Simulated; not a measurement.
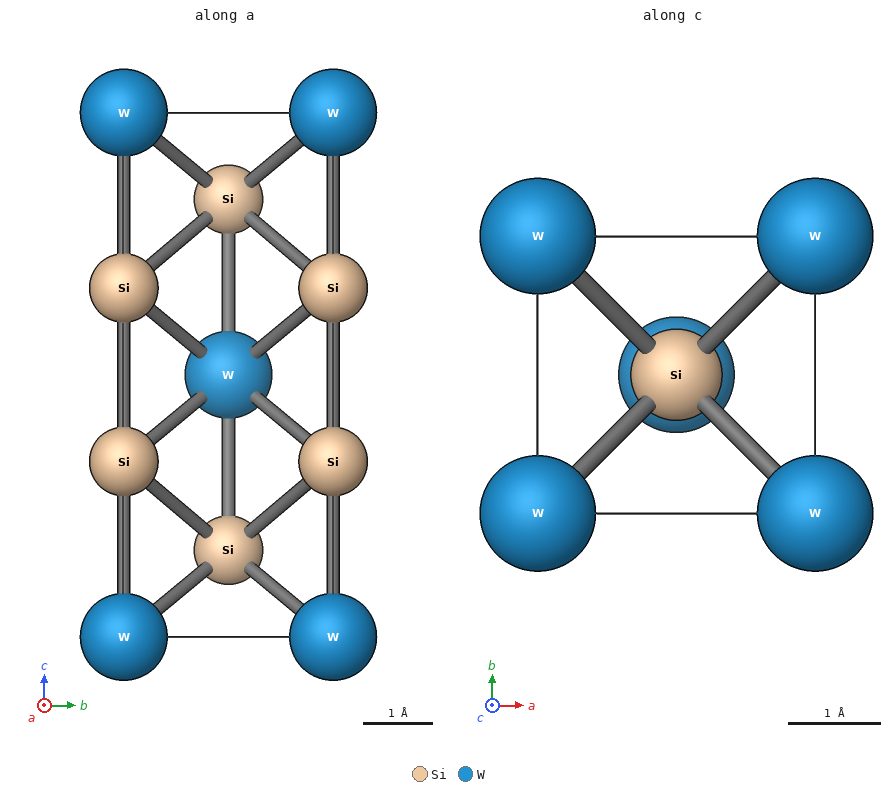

Shown here is a ball-and-stick view of the crystal, taken along the a axis and along the c axis. Atoms at the boundary of the conventional unit cell (the box) are drawn once for each face, edge or corner they touch.

Si2W, space group I4/mmm (No. 139), a = 3.04 Å, b = 3.04 Å, c = 7.62 Å, α = 90.00°, β = 90.00°, γ = 90.00°.

Electronic-structure method: DFT PBEsol, scalar-relativistic, plane waves, PAW. Parameters: a kinetic-energy cutoff of 420 eV, k-points about 0.15 Å⁻¹ apart, Gaussian smearing of 0.15 eV, no spin polarisation.

How large a gap does the method give, if there is one?

Answer. No gap: in this calculation bands cross the Fermi level.

What pressure does the calculation give for this cell?

Answer. The computed pressure is 39.0 GPa (compressed: it would expand). The stress isn't hydrostatic: its largest component is 42.1 GPa in size.

The cell started as a structure as deposited in the Crystallography Open Database. The cell was then strained or its atoms displaced on purpose. The program was used for an electronic-structure calculation on it.

At this level of theory the cell isn't at rest (compressed, at 39 GPa), so its distances can differ from those at equilibrium, the more so the softer the solid.

Cost: the PBEsol single point behind this (3 atoms in its input) needed 4 s of wall time on 2 threads of AMD EPYC 9R45 (Zen 5), with a peak memory of 0.62 GiB. Launch command: `dft run input.yaml --threads 2 --pin off --max-ram 5120MiB --backend cpu --events-out ev --progress --plain --runs-dir out`. The host was shared, so the time is rough. The program was a development build.
